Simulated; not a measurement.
System: BAs, space group F-43m (No. 216).

Structure:
```
CELL_PARAMETERS angstrom
0.00000 2.38394 2.38394
2.38394 0.00000 2.38394
2.38394 2.38394 0.00000
ATOMIC_POSITIONS crystal
B 0.00000 0.00000 0.00000
As 0.75000 0.75000 0.75000
```

Computed with an electronic-structure code: plane-wave density functional theory, PAW datasets, Gaussian smearing 0.05 eV: equation of state, the given cell scaled in volume with shape and atoms relaxed at each volume; third-order Birch-Murnaghan fit. Level: PBEsol, no spin polarisation.

| setting | value |
| --- | --- |
| PAW set | soft_2 |
| wave cutoff | 420 eV |
| k mesh | 12×12×12 |
| symmetry use | detected |

V(given) is 13.55 Å³/atom.

What does the calculation give for the energy above the given cell, pressure and gap on the k mesh against V/V(given)? The V/V(given) takes the values 0.96, 0.98, 1.00, 1.02, 1.04.

A third-order Birch–Murnaghan fit gives V0 = 13.55 Å³/atom, B0 = 140 GPa and B′ = 4.1. The energy above the given cell is 10.17 meV/atom at V/V(given) 0.96 and 8.89 meV/atom at 1.04; the lowest computed point is at V/V(given) 1.00 (0.00 meV/atom), and no other minimum shows among the points. The pressure falls from 6.2 GPa at V/V(given) 0.96 to −5.1 GPa at 1.04, and changes sign near 1.00. The gap on the k mesh stays open and runs from 1.043 eV at V/V(given) 0.96 to 1.124 eV at 1.04.

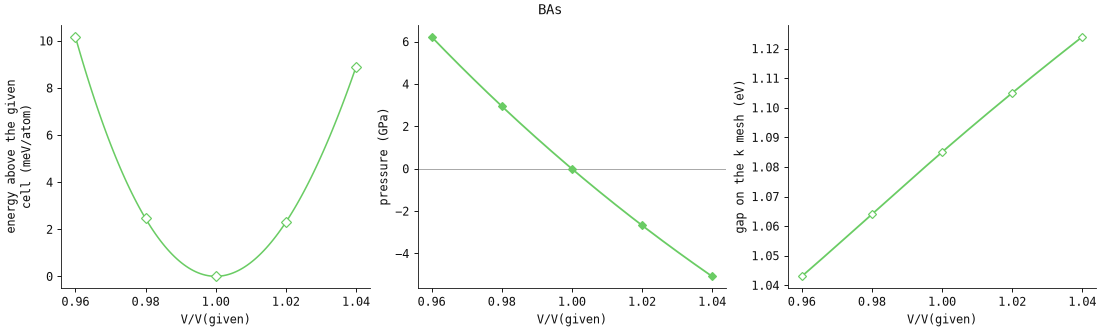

Cost: 5 of the runs behind this (PBEsol single point; inputs of 2 atoms) needed 1.4 to 4.1 s of wall time each (median 1.5 s), on 4 threads (processor not recorded). The program was a development build.
